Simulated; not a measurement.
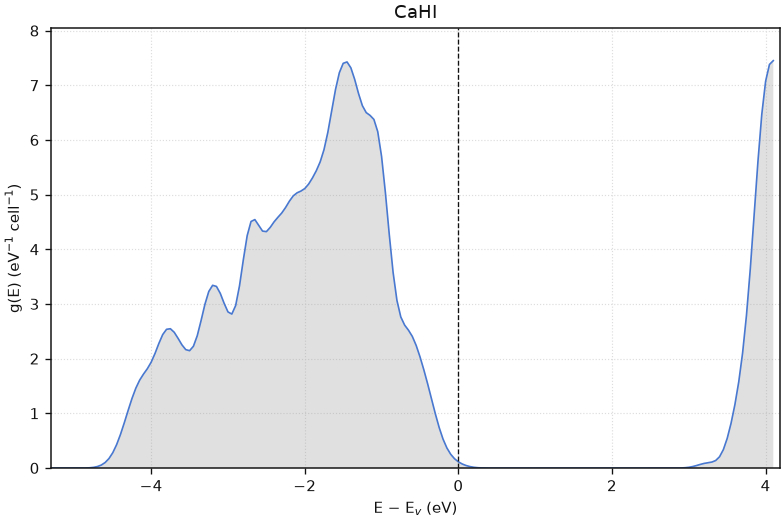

Density of states. Energies are counted from the top of the valence band. The curve is built from the levels of the k mesh with Gaussians 0.3 eV wide, which also blur the band edges.

System: CaHI, space group P4/nmm (No. 129), 6 atoms in the cell, epitaxial (xy) strain +5.5%.

```yaml
crystal:
  lattice:
    - [4.22048, 0.00000, 0.00000]
    - [0.00000, 4.22048, 0.00000]
    - [0.00000, 0.00000, 8.17787]
  atoms:
    - { symbol: Ca, position: [0.00000, 0.50000, 0.13684] }
    - { symbol: Ca, position: [0.50000, 0.00000, 0.86316] }
    - { symbol: H, position: [0.00000, 0.00000, 0.00000] }
    - { symbol: H, position: [0.50000, 0.50000, 0.00000] }
    - { symbol: I, position: [0.00000, 0.50000, 0.68164] }
    - { symbol: I, position: [0.50000, 0.00000, 0.31836] }
```

Method: DFT, r2SCAN, plane waves, PAW, no spin polarisation, 6×6×4 k mesh.

Question: Is there a gap at the Fermi level, and how wide?

Answer: There is a gap; over the k points computed it is 3.24 eV (indirect; the smallest direct gap is 3.64 eV).

Question: Where is the tallest peak of the filled states in the window?

Answer: Within the window shown, the tallest peak of the filled states lies 1.4 eV under the valence-band top, at about 7.4 states per eV and cell.

Spin-orbit coupling is left out, which matters for I.

The r2SCAN single point behind this (6 atoms in its input) took 5.4 s of wall time on 4 threads of Arm Neoverse V2. Launch command: `dft run input.yaml --threads 4 --pin off --max-ram 4608MiB --backend cpu --events-out ev --progress --plain --runs-dir out`. The host was shared with other jobs. The program was a development build.
